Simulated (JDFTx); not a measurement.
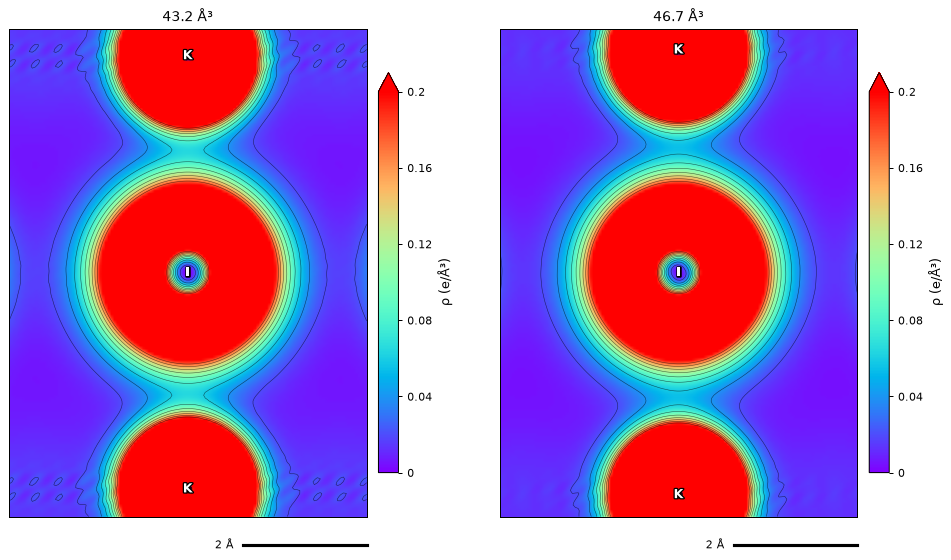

KI. The valence charge density (pseudo) of cells scaled evenly to different volumes (given per atom above each panel), on the (101̄) plane of each (indices in the axes of the cell below), at one length scale and on one colour scale.

Theory: Kohn-Sham DFT of a periodic cell, RPBE, PseudoDojo-SR-PBE-0.5-standard in JDFTx.

The largest cell:

```
CELL_PARAMETERS angstrom
0.00000 3.60206 3.60206
3.60206 0.00000 3.60206
3.60206 3.60206 0.00000
ATOMIC_POSITIONS crystal
I 0.50000 0.50000 0.50000
K 0.00000 0.00000 0.00000
```

| volume (Å³/atom) | K–I contact in the plane (Å) | ρ at its midpoint (e/Å³) | pressure (GPa) | gap on the mesh (eV) | 
| --- | --- | --- | --- | --- |
| 43.21 | 3.509 | 0.087 | 2.0 | 4.32 | 
| 44.09 | 3.533 | ? | ? | ? | 
| 46.74 | 3.602 | 0.075 | 0.9 | 4.14 | 

Q: Estimate the missing row, and compare with the calculation.

A: Over the known rows ln ρ falls by 1.60 per Å of K–I distance (the line through the two), which gives 0.084 e/Å³ at 3.533 Å; the calculation gives 0.084 e/Å³. For the pressure, a straight line in volume between the neighbouring rows gives 1.7 GPa; the calculation gives 1.7. For the gap on the mesh, a straight line in volume between the neighbouring rows gives 4.28 eV; the calculation gives 4.27.

Cost: 3 timed runs behind this (RPBE equation of state; inputs of 2 atoms) needed 2.7 to 3.1 min of wall time each, on one thread of Arm Neoverse V1. Launch command: `jdftx -c 1 -i KI.in -o KI.out`. The hosts were shared with other jobs.
